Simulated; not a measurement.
## A series of single points on Al3Cu

System: Al3Cu (Pmmm, 4 atoms in the cell).
Method: DFT PBE, scalar-relativistic, plane waves, PAW, PAW set soft_1, no spin polarisation.

The 6 runs differ only in the geometry, by a strain of the cell at fixed fractional positions. Against run 3, the strain is εxx = −0.54 η, εyy = −0.47 η and εzz = η. The structure derives from a Materials Project entry.

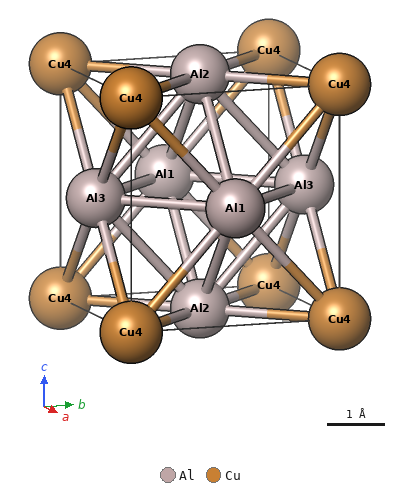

Figure 1. The structure of run 3 (ball-and-stick view of the cell of the calculation, set on other vectors, seen slightly off an axis; atoms are numbered from 1 in the order of the input). An atom can appear more than once, as a periodic image.

### Input of run 3
```yaml
crystal:
  lattice:
    - [3.6406463769, 0.0, 0.0]
    - [0.0, 4.2165811549, 0.0]
    - [0.0, 0.0, 3.9286137659]
  atoms:
    - { symbol: Al, position: [0.0, 0.5, 0.5] }
    - { symbol: Al, position: [0.5, 0.0, 0.5] }
    - { symbol: Al, position: [0.5, 0.5, 0.0] }
    - { symbol: Cu, position: [0.0, 0.0, 0.0] }
basis:
  ecutwfc: 520.0
kpoints:
  mp_grid: { grid: [10, 10, 10] }
hamiltonian:
  xc: pbe
  pseudopotentials: { kind: paw, paw: { folder: soft_1 } }
scf:
  occupations: { method: gaussian, width: 0.15 }
output:
  forces: true
  stress: true
  eigenvalues: true
```

Command:
```bash
dft run input.yaml --threads 2 --pin off --max-ram 4096MiB --backend cpu --events-out ev --progress --plain --runs-dir out
```

Lattice vectors (Å) and fractional positions of run 3:
```
   3.640646    0.000000    0.000000
   0.000000    4.216581    0.000000
   0.000000    0.000000    3.928614
Al  0.000000  0.500000  0.500000
Al  0.500000  0.000000  0.500000
Al  0.500000  0.500000  0.000000
Cu  0.000000  0.000000  0.000000
```

Run 4 differs from it as follows:
```diff
-    - [3.6406463769, 0.0, 0.0]
-    - [0.0, 4.2165811549, 0.0]
-    - [0.0, 0.0, 3.9286137659]
+    - [3.5948780265, 0.0, 0.0]
+    - [0.0, 4.1708128046, 0.0]
+    - [0.0, 0.0, 4.0201504666]
```

### Results, with one run withheld

```csv
run,strain parameter η (%),"free energy per atom, from the lowest run given (meV)",pressure (GPa)
1,−7.0000,27.89,2.67
2,−2.3300,3.73,1.64
3,0.0000,0.00,1.27
4,2.3300,?,?
5,4.6700,10.27,1.28
6,7.0000,22.09,1.66
```

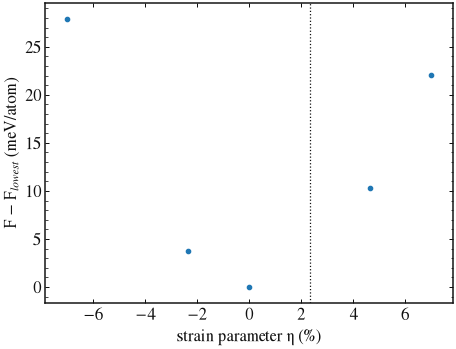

Figure 2. Free energy per atom of the runs given; the dotted line marks run 4.

What should run 4 give?

A cubic polynomial in the coordinate, fitted to the 5 runs given, misses them by at most 0.32 meV per atom. With x = η − 0.4680, it reads F = 0.36194 + 0.3153 x + 0.49718 x² − 0.0052509 x³ (meV per atom). At run 4 it gives 2.64 meV per atom, and the run itself gives 2.68. The fit has its minimum at η = 0.1525 %.

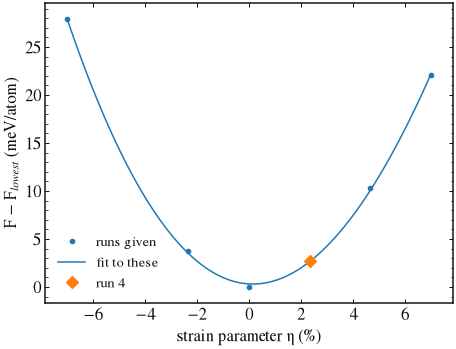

Figure 3. The fit and the withheld run.

### Output, shortened to warnings, some set-up lines, iterations and results (run 4)
```
Basis set: ecut = 520 eV, 1649 PW (Γ), exchange–correlation on 54×64×60 points (8 copies of the dense FFT grid, shifted against one another)
Symmetry: 8 space group operations
k-points: 216 of 1000
Initial density: superposition of atomic densities (chi_scale 0.1, normalization cell, long waves kept (reshape's long-wave potential 0.00 eV rms))
[...]
SCF iter   1: F=—  HF=-8242.508769 eV  |F-HF|=—  |Δ(HF+E_count)|=         —  Δρ=3.99e-1  dr2=7.60e1  ethr=3.10e-3  ⟨swp⟩=5.8  Hψ=19825  notcnv=0
SCF iter   2: F=—  HF=-8239.073949 eV  |F-HF|=—  |Δ(HF+E_count)|=    3.43e0  Δρ=1.70e-1  dr2=1.59e1  ethr=3.10e-3  ⟨swp⟩=2.0  Hψ=9284  notcnv=0  defer=6
SCF iter   3: F=—  HF=-8238.015677 eV  |F-HF|=—  |Δ(HF+E_count)|=    1.06e0  Δρ=7.17e-2  dr2=3.22e0  ethr=3.10e-3  ⟨swp⟩=2.2  Hψ=6819  notcnv=0  defer=14
SCF iter   4: F=—  HF=-8237.743634 eV  |F-HF|=—  |Δ(HF+E_count)|=   2.72e-1  Δρ=2.98e-2  dr2=5.97e-1  ethr=3.10e-3  ⟨swp⟩=2.1  Hψ=6061  notcnv=0  defer=18
SCF iter   5: F=—  HF=-8237.656835 eV  |F-HF|=—  |Δ(HF+E_count)|=   8.68e-2  Δρ=7.58e-3  dr2=2.96e-2  ethr=2.13e-3  ⟨swp⟩=2.1  Hψ=5981  notcnv=0  defer=19
SCF iter   6: F=—  HF=-8237.657067 eV  |F-HF|=—  |Δ(HF+E_count)|=   2.32e-4  Δρ=2.90e-3  dr2=5.40e-3  ethr=1.06e-4  ⟨swp⟩=1.0  Hψ=4715  notcnv=0  defer=20
SCF iter   7: F=—  HF=-8237.656039 eV  |F-HF|=—  |Δ(HF+E_count)|=   1.03e-3  Δρ=1.20e-3  dr2=6.42e-4  ethr=1.93e-5  ⟨swp⟩=2.1  Hψ=5647  notcnv=0  defer=20
SCF iter   8: F=—  HF=-8237.655986 eV  |F-HF|=—  |Δ(HF+E_count)|=   5.29e-5  Δρ=4.79e-4  dr2=1.13e-4  ethr=2.29e-6  ⟨swp⟩=1.0  Hψ=3858  notcnv=0  defer=20
SCF iter   9: F=—  HF=-8237.655972 eV  |F-HF|=—  |Δ(HF+E_count)|=   1.36e-5  Δρ=1.59e-4  dr2=1.31e-5  ethr=4.04e-7  ⟨swp⟩=1.0  Hψ=3859  notcnv=0  defer=20
SCF iter  10: F=—  HF=-8237.655960 eV  |F-HF|=—  |Δ(HF+E_count)|=   1.21e-5  Δρ=2.30e-5  dr2=2.55e-7  ethr=4.66e-8  ⟨swp⟩=2.2  Hψ=5238  notcnv=0  defer=20
SCF iter  11: F=-8237.655960 eV  HF=-8237.655960 eV  |F-HF|=1.33e-10  |Δ(HF+E_count)|=   3.08e-8  Δρ=5.47e-7  dr2=2.39e-10  ethr=3.57e-10  ⟨swp⟩=4.8  Hψ=13609  notcnv=0
SCF 1 converged in 11 iterations: F = -8237.655960 eV  dr2 = 2.39e-10
SCF converged after 11 iterations
Free energy (F): -8237.655960 eV
Harris-Foulkes:  -8237.655960 eV  (|F-HF|=1.33e-10)
Internal energy: -8237.637640 eV  (E = F + TS)
E sigma→0 (E₀):  -8237.646800 eV
Entropy (-TS):   -0.018320 eV (-4.580 meV/atom)
Fermi energy:    9.884026 eV
--- Per-component energies (eV) ---
  E_band       = -454.498875
  E_kinetic    = 330.006755
  E_local      = -6514.578610  (includes V_loc(G=0)·N_el)
  E_nonlocal   = 919.746390
  E_hartree    = 2869.941078
  E_xc         = -182.480119
  E_vxc        = -177.138535  (∫ρ·V_xc dr)
  E_paw        = -3223.445327  (= ΣΔE_a)
  E_vpaw       = -752.416817  (= ΣTr[D̂ρ^β])
  E_aug_tail   = 0.000364  (compensation charges beyond the density's cutoff)
  E_ewald      = -2436.828171
  E_smearing   = -0.018320  (= −TS)
  E_closure    = 0.000000  (closes the sum)
  Σ components = -8237.655960   (vs F -8237.655960, Δ=0.00e0)
--- Forces (eV/Å), atoms counted from 1 ---
  atom   1  Al    -0.00000000     0.00000000     0.00000000
  atom   2  Al    -0.00000000     0.00000000     0.00000000
  atom   3  Al    -0.00000000     0.00000000     0.00000000
  atom   4  Cu     0.00000000     0.00000000     0.00000000
  max |Σ_I F_I| component: 7.40e-31 eV/Å
--- Stress (GPa, compression-positive) ---
        7.189598       0.000000       0.000000
        0.000000      -3.583690       0.000000
        0.000000       0.000000      -0.129263
  P = ⅓ Tr σ = 1.1589 GPa (11.589 kbar)
```

Cost: 6 timed runs behind this (PBE single point; inputs of 4 atoms) needed 19 to 24 s of wall time each (median 19 s), on 2 threads of Arm Neoverse N1. The hosts were shared, so the times are rough. The program was a development build.
